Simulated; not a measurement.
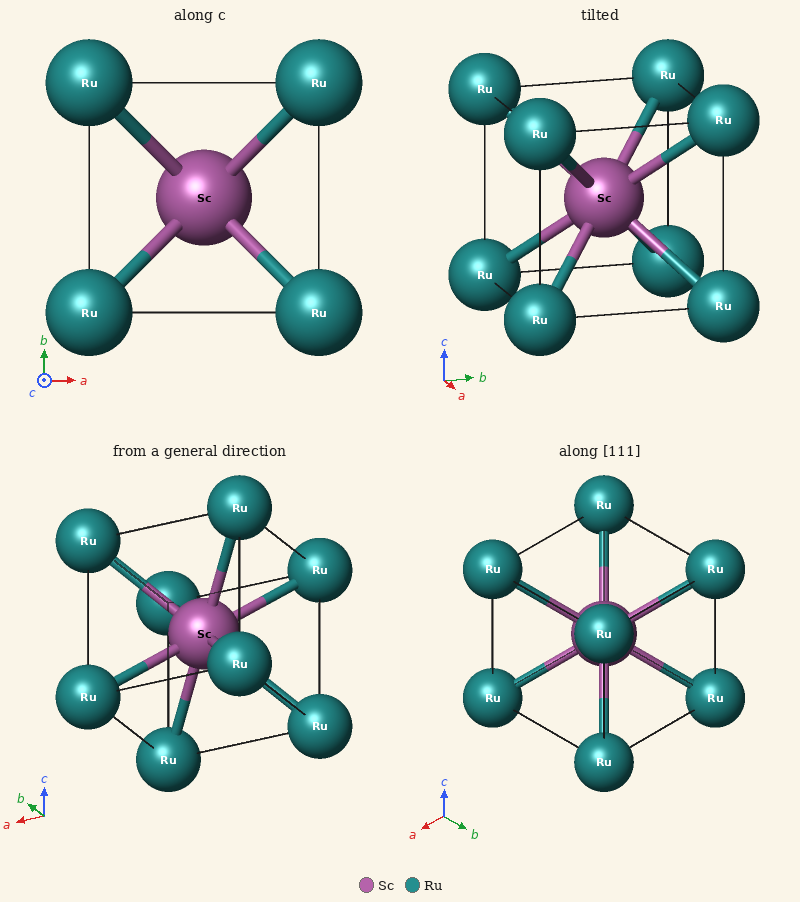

The crystal in a ball-and-stick representation, seen along the c axis, slightly off an axis, from a general direction and along [111]. The edges of the conventional unit cell are marked.

Connected in the drawing: Ru–Sc up to 3.08 Å (cut-off distances).

Question: What ratio of elements does the structure have?

Answer: ScRu. The cell holds 1 Sc, 1 Ru, counting shared atoms by their share.

Question: State the lattice type.

Answer: Primitive cubic.

Question: What extended units do the bonds make?

Answer: The bonds build a three-dimensional framework.

The structure comes from a structure listed in the Materials Project. The cell was then strained or its atoms displaced on purpose. A calculation with the program used it as input.

At this level of theory the cell isn't at rest (stretched, at -5 GPa), so its distances can differ from those at equilibrium, the more so the softer the solid.

Cost: the run behind this (2 atoms in its input) took 15 s (wall time) on one thread (processor not recorded). The program was a development build.
